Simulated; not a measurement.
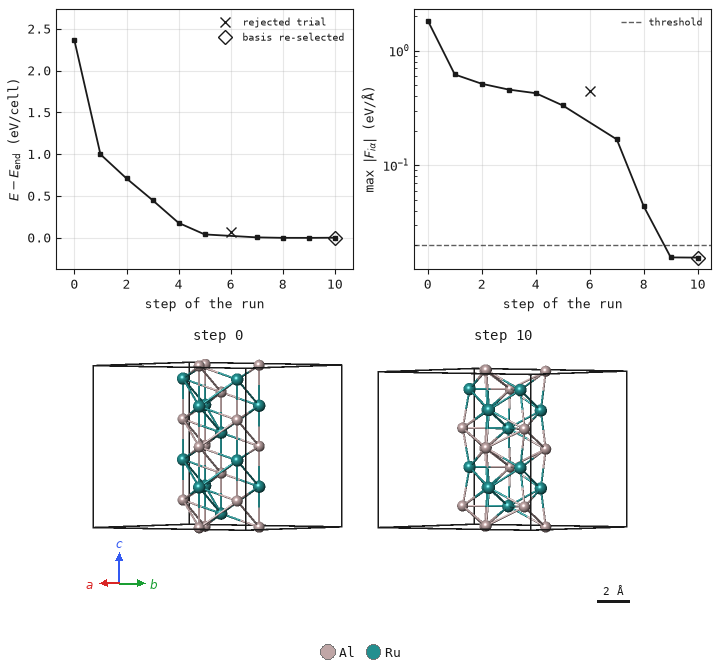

First and last geometry of a relaxation of a wire of composition AlRu, with the history of the run. Style: ball-and-stick. Shown: the 2 repeat of the cell, with the vacuum cut short, from a free direction.

Case: wire along [1 1 1], 12 atoms a period.

Theory: DFT PBEsol, scalar-relativistic, plane waves, PAW.

Input file:
```yaml
crystal:
  lattice:
    - [12.6, 0.0, 0.0]
    - [0.0, 13.5, 0.0]
    - [0.0, 0.0, 5.1552895715]
  atoms:
    - { symbol: Al, position: [0.3553436423, 0.3441008775, 0.0] }
    - { symbol: Al, position: [0.3553436423, 0.6558991225, 0.0] }
    - { symbol: Al, position: [0.6446563577, 0.5, 0.0] }
    - { symbol: Al, position: [0.5482187859, 0.3441008775, 0.3333333333] }
    - { symbol: Al, position: [0.5482187859, 0.6558991225, 0.3333333333] }
    - { symbol: Al, position: [0.4517812141, 0.5, 0.6666666667] }
    - { symbol: Ru, position: [0.4517812141, 0.5, 0.1666666667] }
    - { symbol: Ru, position: [0.3553436423, 0.3441008775, 0.5] }
    - { symbol: Ru, position: [0.3553436423, 0.6558991225, 0.5] }
    - { symbol: Ru, position: [0.6446563577, 0.5, 0.5] }
    - { symbol: Ru, position: [0.5482187859, 0.3441008775, 0.8333333333] }
    - { symbol: Ru, position: [0.5482187859, 0.6558991225, 0.8333333333] }
basis:
  ecutwfc: 420
kpoints:
  mp_grid: { grid: [1, 1, 11] }
hamiltonian:
  xc: pbesol
scf:
  occupations: { method: gaussian, width: 0.05 }
output:
  forces: true
  stress: true
  eigenvalues: true
  populations: true
  write_density: true
  write_potential: true
  elf: true
  volumetric_format: npy
relax:
  adjacent_minimum: "off"
  f_tol: 0.02
  max_steps: 45
  cell: { fix: [a, b, alpha, beta, gamma], stress_tol: 0.03 }
```

Command:
```bash
dft run input.yaml --threads 4 --pin off --max-ram 11264MiB --backend cpu --events-out ev --progress --plain --runs-dir out
```

**Did the run converge, and what did it change?**

It converged. Al6 moves most relative to the centre of the atoms: 0.68 Å. Largest moves by element: Al 0.68 Å, Ru 0.55 Å. Along the periodic axis the drawn cell goes c 10.311 → 9.917 Å (−3.8 %). Some distances before and after: Ru10–Ru11 2.976 → 2.446 Å, Ru8–Ru11 2.976 → 2.527 Å, Al4–Ru7 2.578 → 2.906 Å, Al1–Al6 2.976 → 2.694 Å. Among the angles between lasting bonds that change: Al5–Ru9–Al6 70.5° → 100.7°, Al2–Ru9–Al6 109.5° → 130.0°, Ru9–Al2–Ru9 180.0° → 165.2°. The energy falls by 2.362 eV per cell of the calculation in 8 accepted moves (10 points after the start). Largest force component: 1.8 eV/Å at the start, 0.016 eV/Å at the end. The line search rejected the trial step at point 6 of the run, counted from 0. At 1 point the geometry stayed and the basis and grid were re-selected for the new cell (energy shift of 1.9 meV per cell of the calculation at most each time).

Limits of the set-up: the k-point mesh may be coarse for a cell with partly filled bands.

Timing: the PBEsol cell relaxation behind this (12 atoms in its input) needed 3.2 min of wall time on 4 threads of Arm Neoverse V1, with a peak memory of 1.6 GiB. The host was shared, and the program was a development build.
